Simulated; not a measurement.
Input file:

```
crystal:
  lattice:
    - [1.4230379508, -2.5695050294, 0.0]
    - [1.4230379508, 2.5695050294, 0.0]
    - [0.0, 0.0, 4.9998896392]
  atoms:
    - { symbol: Au, position: [0.7142337898, 0.2857662102, 0.25] }
    - { symbol: Au, position: [0.2857662102, 0.7142337898, 0.75] }
basis:
  ecutwfc: 420
kpoints:
  mp_grid: { grid: [16, 16, 10] }
hamiltonian:
  xc: pbesol
scf:
  occupations: { method: gaussian, width: 0.1 }
output:
  forces: true
  stress: true
  eigenvalues: true
  write_density: true
  write_potential: true
  elf: true
  volumetric_format: npy
```

Command:

```sh
dft run input.yaml --threads 1 --pin off --max-ram 1331MiB --backend cpu --events-out ev --progress --plain --runs-dir out
```

Below, planes, directions and counts refer to the conventional cell (a = 2.85 Å, b = 5.14 Å, c = 5.00 Å, α = 90.00°, β = 90.00°, γ = 90.00°).

Space group Cmcm; a structure from a database of computed crystals, not necessarily the ambient phase; changed on purpose from its base cell (strained, and its atoms moved where the space group lets them); computed pressure about −8 GPa in this cell.

Level of theory: DFT PBEsol, scalar-relativistic, plane waves, PAW.

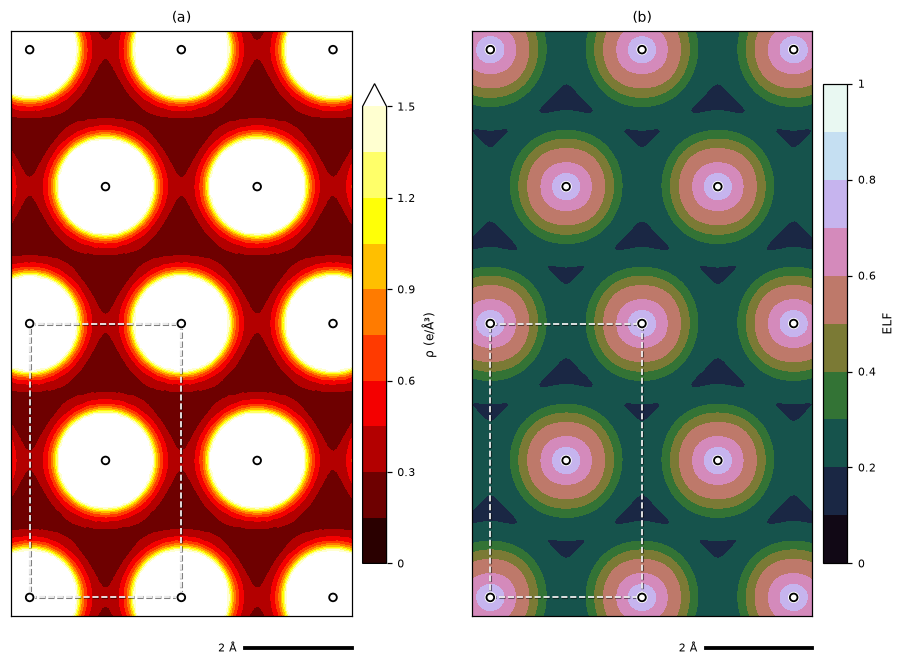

Au. (a) valence electron density; (b) ELF on the (001) plane of the conventional cell. Circles mark the nuclei in the plane (Au).

### Interpret the plot.

- The section cuts through Au sites.
- Au–Au (2.85 Å): ρ is about 0.31 e/Å³ halfway; the ELF is about 0.20 at the midpoint: no shared electron pair shows on this line.
- Between the atoms the lowest density in this plane is 0.19 e/Å³.
- The features right at Au lie inside the PAW spheres, where the map follows smoothed inner orbitals and isn't to be read closely.

### Metal or insulator at this level of theory?

It has no gap at the Fermi level at this level of theory.

Cost: the PBEsol single point behind this (2 atoms in its input) needed 38 s (wall time) on one thread (processor not recorded). The program was a development build.
